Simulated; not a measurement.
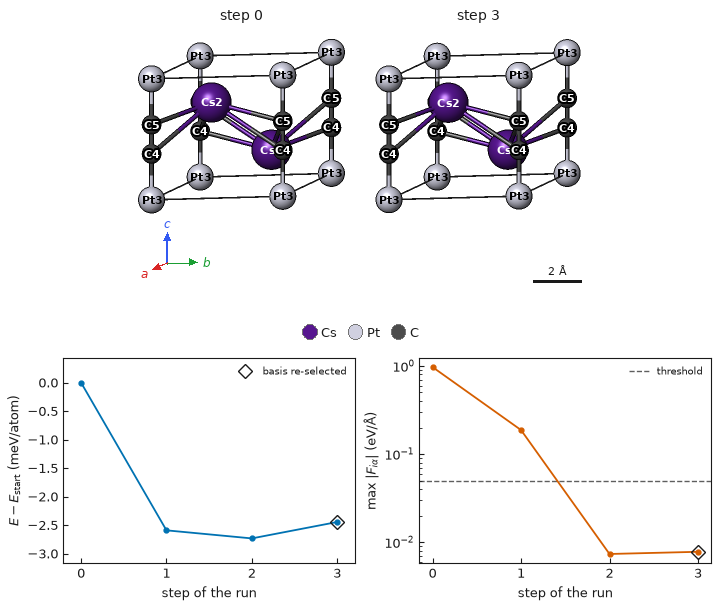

First and last geometry of a relaxation of crystalline Cs2PtC2 (set up in P-3m1) (coarse preliminary run), with the history of the run. A ball-and-stick model of the cell of the calculation, seen slightly off an axis.

The calculation used an electronic-structure code, DFT PBEsol, scalar-relativistic, plane waves, PAW. (plane-wave cutoff 420 eV; k-point mesh 6 × 6 × 4; occupations gaussian; smearing width 0.1 eV; no spin polarisation; cell and atoms relaxed; force threshold 0.05 eV/Å; at most 80 steps)

### Did the run converge, and what did it change?

It converged. The energy falls by 2.4 meV per atom in 2 accepted moves (3 points after the start). The largest force component goes from 0.97 to 0.0078 eV/Å. Pressure: −0.44 GPa at the start and −0.01 GPa at the end. At 1 point the geometry stayed and the basis and grid were re-selected for the new cell (energy shift of 0.3 meV per atom at most each time). The largest moves relative to the cell, 0.007 Å, are those of C4 and C5. C4 goes along −c. Largest moves by element: C 0.007 Å, Cs 0.005 Å. Pt stays in place. The volume changes by −2.2 %, with a = b 5.630 → 5.576 Å (−1.0 %), c 5.229 → 5.215 Å (−0.3 %). Among the contacts that change: Cs1–C4 3.302 → 3.269 Å, Cs1–C5 3.736 → 3.707 Å, Cs1–Pt3 3.540 → 3.512 Å, Pt3–C4 1.985 → 1.972 Å. The space group stays P-3m1 (No. 164). The run took 12 s on 4 threads of Arm Neoverse N1, on a shared host, peak memory 0.51 GiB.
